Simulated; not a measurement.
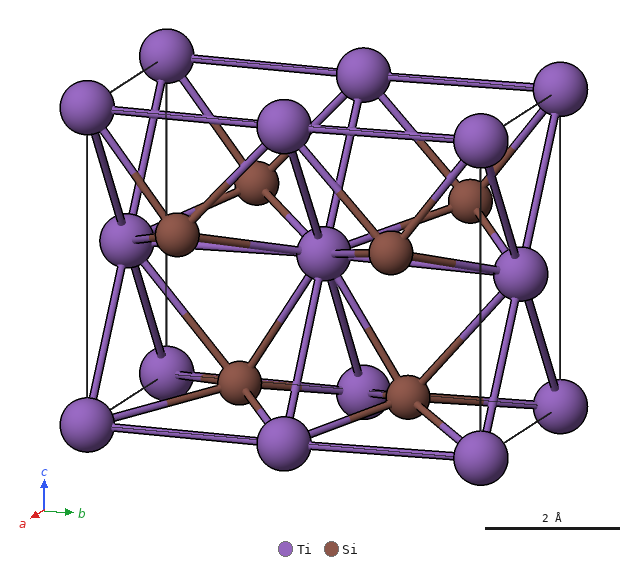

Ball-and-stick drawing of the structure, looking slightly off an axis. The outline marks the conventional unit cell.

TiSi, space group Pmm2 (No. 25), a = 3.50 Å, b = 6.25 Å, c = 4.88 Å, α = 90.00°, β = 90.00°, γ = 90.00°.

Results below were computed with DFT PBE, scalar-relativistic, plane waves, PAW; the settings were plane-wave cutoff 420 eV, a 10×6×8 grid in reciprocal space, Gaussian smearing of 0.1 eV, no spin polarisation.

How large a gap does the method give, if there is one?

A metal: bands cross the Fermi level.

Which way would the volume go on relaxing?

The computed pressure is 37.1 GPa (compressed: it would expand). The stress isn't hydrostatic: its largest component is 52.9 GPa in size.

The structure comes from a structure as deposited in the Crystallography Open Database. The cell was then strained or its atoms displaced on purpose. It was run through an electronic-structure code as a DFT input.

At this level of theory the cell isn't at rest (compressed, at 37 GPa and force components up to 3.7 eV/Å), so its distances can differ from those at equilibrium, the more so the softer the solid.

Time and hardware: the PBE single point behind this (8 atoms in its input) took 55 s of wall time on one thread (processor not recorded). The command was `dft run input.yaml --threads 1 --pin off --max-ram 2560MiB --backend cpu --events-out ev --progress --plain --runs-dir out`. The program was a development build.
